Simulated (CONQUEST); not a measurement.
# Te: 7 runs along one coordinate

System: Te (6 atoms in the cell).
Method: Kohn-Sham DFT of a periodic cell, PBEsol, PseudoDojo NC PBEsol, no spin polarisation (CONQUEST 1.3).

The 7 runs differ only in the geometry, by an even scaling of the cell at fixed fractional positions. The structure derives from an entry of the Crystallography Open Database.

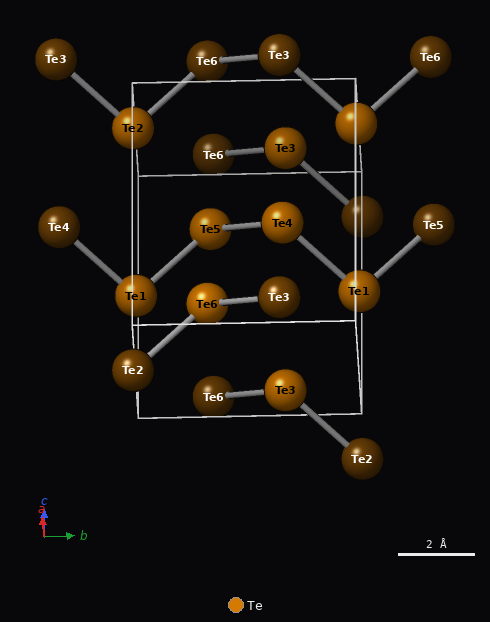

Figure 1. The structure of run 4 (ball-and-stick view of the cell of the calculation, seen at an oblique angle; neighbours outside the cell are drawn fainter; atoms are numbered from 1 in the order of the input).

## Input of run 4
```
IO.Title Te
IO.Coordinates coords.dat
IO.FractionalAtomicCoords T
IO.Iprint 2
IO.Iprint_init 1
General.NumberOfSpecies 1
General.PseudopotentialType hamann
AtomMove.TypeOfRun static
AtomMove.FullStress T
Grid.PointsAlongX 48
Grid.PointsAlongY 60
Grid.PointsAlongZ 72
DM.SolutionMethod diagon
Diag.MPMesh T
Diag.GammaCentred T
Diag.MPMeshX 6
Diag.MPMeshY 5
Diag.MPMeshZ 4
Diag.kT 0.00183747
minE.SCTolerance 1e-6
SC.MaxIters 100
IO.AtomChargeOutput T
%block ChemicalSpeciesLabel
1 127.600 Te
%endblock
```

Command:
```bash
OMP_NUM_THREADS=1 Conquest
```

Lattice vectors (Å) and fractional positions of run 4:
```
   4.454000    0.000000    0.000000
   0.000000    5.924000    0.000000
   0.000000    0.000000    7.714554
Te  0.365500  0.000000  0.365500
Te  0.865500  0.000000  0.865500
Te  0.269000  0.666667  0.000000
Te  0.769000  0.666667  0.500000
Te  0.365500  0.333333  0.634500
Te  0.865500  0.333333  0.134500
```

Run 5 has the same physical settings and fractional positions; its lattice vectors (Å) are:
```
   4.483498    0.000000    0.000000
   0.000000    5.963233    0.000000
   0.000000    0.000000    7.765646
```

## Results, with one run withheld

```csv
run,volume per atom (Å³),"free energy per atom, from the lowest run given (meV)",pressure (GPa),gap on the mesh (eV)
1,31.890,22.91,3.72,0.51
2,32.568,10.05,2.35,0.52
3,33.247,2.64,1.16,0.53
4,33.925,0.00,0.09,0.54
5,34.604,?,?,?
6,35.282,7.44,−1.75,0.56
7,35.961,16.37,−2.50,0.56
```

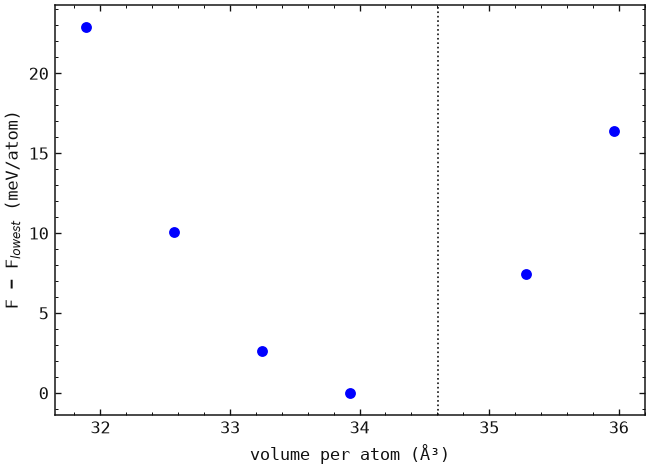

Figure 2. Free energy per atom of the runs given; the dotted line marks run 5.

What should run 5 give?

A cubic polynomial in V^(−2/3) (the Birch–Murnaghan form), fitted to the 6 runs given, misses them by at most 0.06 meV per atom. With x = V^(−2/3) − 0.09573 Å⁻², it reads F = 0.25829 + 1065.8 x + 1.3339e+06 x² + 6.6738e+06 x³ (meV per atom). At run 5 it gives 1.81 meV per atom, and the run itself gives 1.75. The slope of the fit gives a pressure −dF/dV of −0.89 GPa there, and the run prints −0.93 GPa. The fit has its minimum at 33.975 Å³ per atom, where V d²F/dV² gives 50.5 GPa. Cell shape and fractional positions are held, so this is the stiffness under even scaling; the relaxed bulk modulus wasn't computed and can be far lower in a crystal of layers, chains or molecules like this one. The gap on the mesh goes, without turning, from 0.51 eV in run 1 to 0.56 eV in run 7; run 5 has 0.55 eV. These are gaps of this functional on this mesh, which can miss the band edges; they aren't the measured gap.

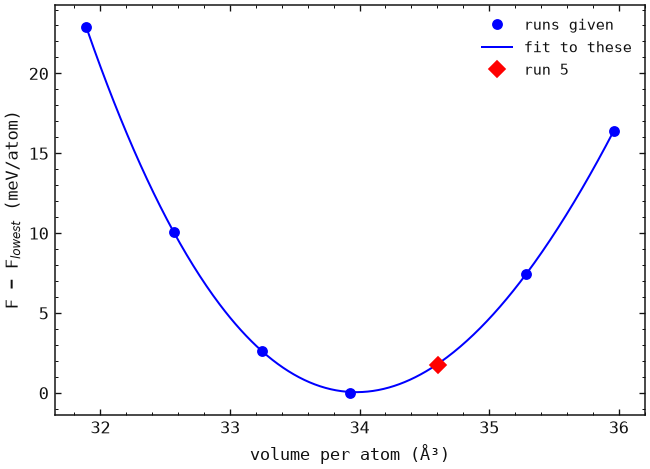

Figure 3. The fit and the withheld run.

## Some lines of the output (run 5)
```
[...]
          DFT Total Energy                 :      -627.997242081410832 Ha
          Free Energy (E-TS)               :      -627.997631450366384 Ha
          DFT Total Energy                 :      -627.997596878967897 Ha
          Free Energy (E-TS)               :      -627.997613987305044 Ha
          DFT Total Energy                 :      -627.997598359637323 Ha
          Free Energy (E-TS)               :      -627.997614491982176 Ha
          DFT Total Energy                 :      -627.997593364726072 Ha
          Free Energy (E-TS)               :      -627.997612003779750 Ha
          DFT Total Energy                 :      -627.997600849293804 Ha
          Free Energy (E-TS)               :      -627.997612364962606 Ha
          DFT Total Energy                 :      -627.997601235017896 Ha
      | Free Energy as E-TS      =      -627.997612364962606 Ha
      |* DFT total energy        =      -627.997601235017896 Ha
    force: Average pressure:     -0.92580273 GPa
```

Notes: With a small basis of atomic orbitals these values can differ much from converged plane-wave results.

Cost: 7 timed runs behind this (PBEsol equation of state) took 44 to 51 s of wall time each (median 51 s), on one thread of Intel Xeon Platinum 8488C (Sapphire Rapids). The hosts were shared, so the times are rough.
